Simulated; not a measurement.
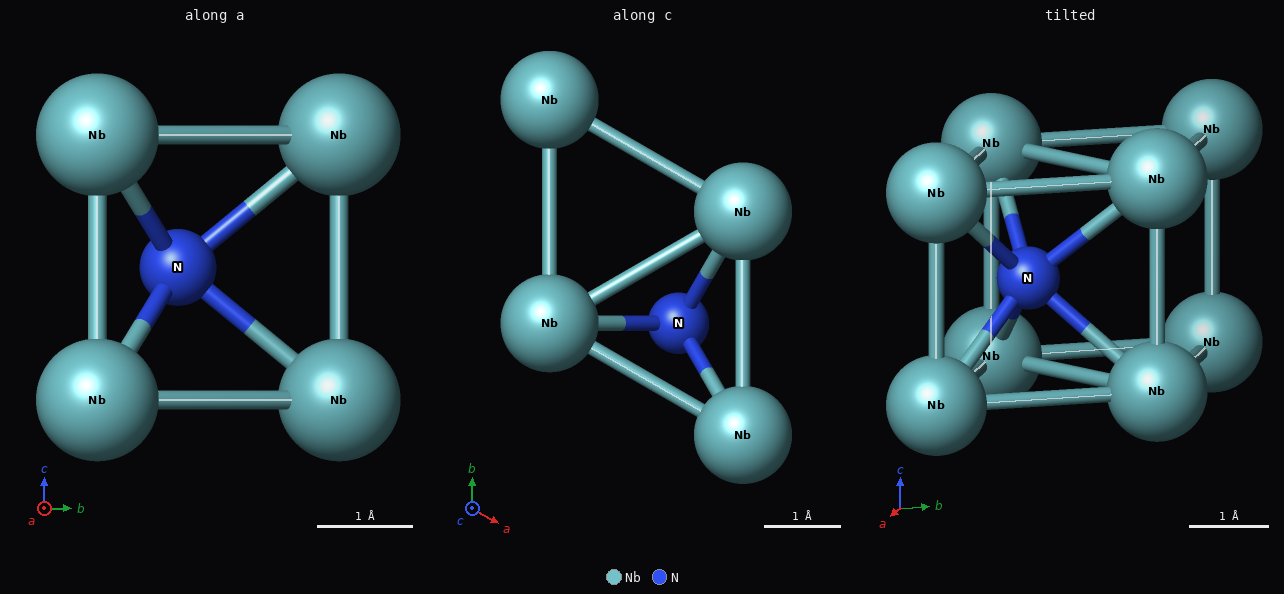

Figure: ball-and-stick view along the a axis, along the c axis and slightly off an axis. Lines trace the edges of the conventional unit cell.

The formula is NbN. It is primitive hexagonal, space group P-6m2 (No. 187). In terms of structure types, this is tungsten carbide (WC) type. It has 2 atoms to the cell (1 Nb, 1 N). Nb is coordinated by eight Nb and six N (about 2.8 to 2.9 Å to Nb, 2.2 Å to N). N is linked to six Nb in a trigonal prismatic arrangement at about 2.2 Å. The bonds build a three-dimensional framework.

Starting structure: a structure based on an entry of the Crystallography Open Database. Earlier steps of the study may have refined or changed the cell and positions. The program was used for an electronic-structure calculation on it.

At this level of theory the cell isn't at rest (compressed, at 8 GPa), so its distances can differ from those at equilibrium, the more so the softer the solid.

Time and hardware: a run of the PBEsol single point behind this (2 atoms in its input) needed 0.49 s of wall time on 4 threads of Arm Neoverse V2, with a peak memory of 0.27 GiB. The host was shared, so the time is rough. The program was a development build.
